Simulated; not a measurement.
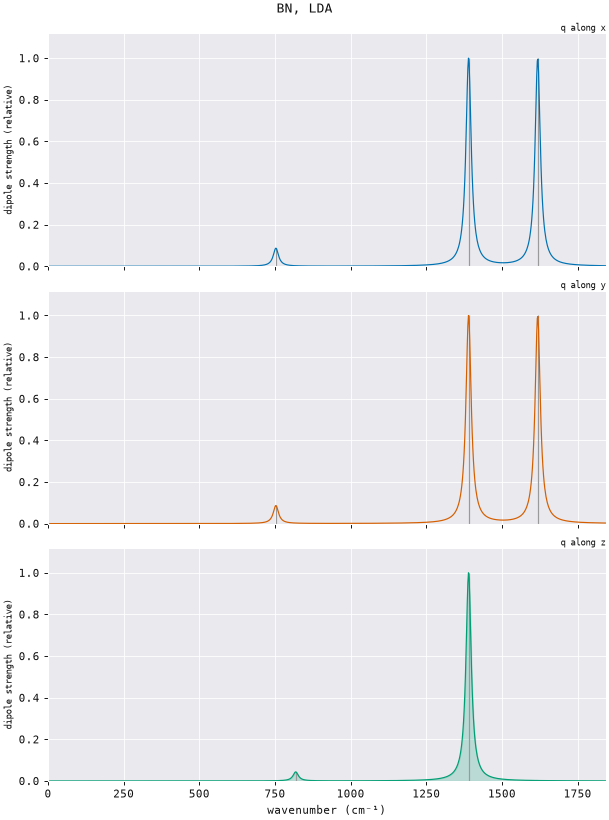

The picture above shows the polar optical modes, transverse and longitudinal, for each direction of approach to the zone centre for BN, space group R3m (No. 160). Lines are broadened by Lorentzians of 21 cm⁻¹ full width; each panel is scaled to its strongest line.

Structure:
```
B N
1.0
     1.24365    0.71802    3.16293
    -1.24365    0.71802    3.16293
     0.00000   -1.43604    3.16293
B N
1 1
Direct
  0.99979 0.99979 0.99979
  0.33264 0.33264 0.33264
```

Calculation: optical phonons of an insulator on the approach to the zone centre along x, y and z with the field of polar modes, imaginary frequencies are negative; plane waves with PAW datasets. Level: LDA, no spin polarisation.

```csv
setting,value
wave cutoff,420 eV
k mesh,12×12×12
occupations,fixed
volume relative to the relaxed cell,0.98
```

Where do the polar lines stronger than 2 % of the strongest lie for each direction?

Answer. Along x the polar lines lie at 753.0, 1389.7, 1618.1 cm⁻¹; along y the polar lines lie at 753.0, 1389.7, 1618.1 cm⁻¹; along z the polar lines lie at 818.4, 1389.7 cm⁻¹.

The LDA phonon run behind this took 22 s on one thread of Intel Xeon 6975P-C (Granite Rapids), with a peak memory of 0.56 GiB. Launch command: `dft run input.yaml --threads 1 --pin off --max-ram 3072MiB --backend cpu --events-out ev --progress --plain --runs-dir out`. The host was shared, and the program was a development build.
